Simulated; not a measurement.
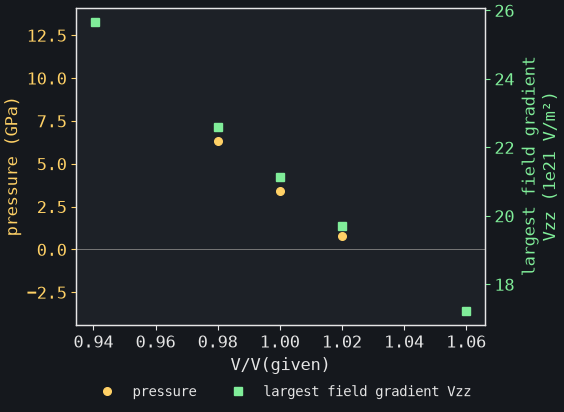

The figure shows the pressure and largest field gradient Vzz against V/V(given) for LiPt, space group P-6m2 (No. 187).

Cell as given: a = 2.728 Å, b = 2.728 Å, c = 4.226 Å, α = 90.00°, β = 90.00°, γ = 120.00°; 2 atoms.

How it was computed, with an electronic-structure code: periodic Kohn-Sham DFT of a crystal at fixed atoms, scaled to the stated factor times the given cell; pressure positive in compression. Level: PBE.

method frozen-core PAW; relativity scalar; k mesh 17×17×10; occupations Fermi–Dirac; smearing width 0.03 eV; wave cutoff 420 eV; PAW set soft_2.

V(given) is 13.62 Å³/atom.

**What does the pressure do across the range?**

It falls from 13.3 GPa at V/V(given) 0.941 to −3.6 GPa at 1.060, and changes sign near 1.027.

**Read off the course of the largest field gradient Vzz.**

It falls from 25.660 1e21 V/m² at V/V(given) 0.941 to 17.232 1e21 V/m² at 1.060.

**What does the calculation give for the volume at zero pressure from a fit of the pressures?**

14 Å³/atom.

**What does the calculation give for the bulk modulus from that fit?**

122 GPa.

Caveats: field gradient without spin-orbit coupling on heavy atoms; no gap: field gradients move with the k mesh; no spin-orbit coupling on heavy atoms; the atomic fractions, and in a volume scan the shape, are frozen while scaling, which makes layered, chain and framework solids too stiff.

Time and hardware: 5 timed runs behind this (inputs of 2 atoms) took 14 to 39 s of wall time each (median 16 s), on one thread of Arm Neoverse N1. Launch command: `dft run input.yaml --threads 1 --pin off --max-ram 2048MiB --backend cpu --events-out ev --progress --plain --runs-dir out`. The hosts were shared, and the program was a development build.
